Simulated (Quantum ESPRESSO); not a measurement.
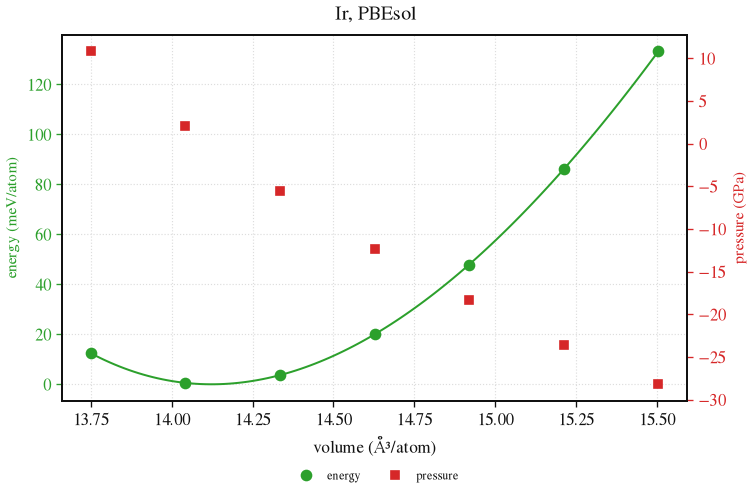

How it was computed, with Quantum ESPRESSO 7.5: plane-wave DFT, no spin polarisation; energies at scaled volumes of the given cell, shape and fractions fixed, counted from the fit's minimum, third-order Birch-Murnaghan fit. Level: PBEsol.

- k mesh: 11×11×6
- occupations: Fermi–Dirac
- smearing width: 0.05 eV
- potentials: GBRV 1.5 PBEsol
- wave cutoff: 612.3 eV
- density cutoff: 4898 eV

Cell as given: a = 2.751 Å, b = 2.751 Å, c = 4.462 Å, α = 90.00°, β = 90.00°, γ = 120.00°; 2 atoms.

**Figure.** Energy and pressure against volume for Ir, space group P6_3/mmc (No. 194).

A third-order Birch–Murnaghan fit gives V0 = 14.12 Å³/atom, B0 = 382 GPa and B′ = 5.1. The energy is 12 meV/atom at volume 13.75 Å³/atom and 133 meV/atom at 15.50 Å³/atom; the lowest computed point is at volume 14.04 Å³/atom (1 meV/atom). The pressure falls from 10.83 GPa at volume 13.75 Å³/atom to −28.20 GPa at 15.50 Å³/atom, and changes sign near 14.12 Å³/atom.

Limits of the calculation: the atomic fractions, and in a volume scan the shape, are frozen while scaling, which makes layered, chain and framework solids too stiff.

Wall-clock times with 2 atoms in the input: PBEsol single point (6 runs), 9.8 to 12 s each; PBEsol equation of state, 74 s. They ran on 2 MPI ranks of Arm Neoverse V2. Launch command: `OMP_NUM_THREADS=1 mpirun -n 2 pw.x -nk 2 -in pw.in > pw.out`. The times give a sense of scale, and aren't a controlled comparison. The hosts were shared, so the times are rough.
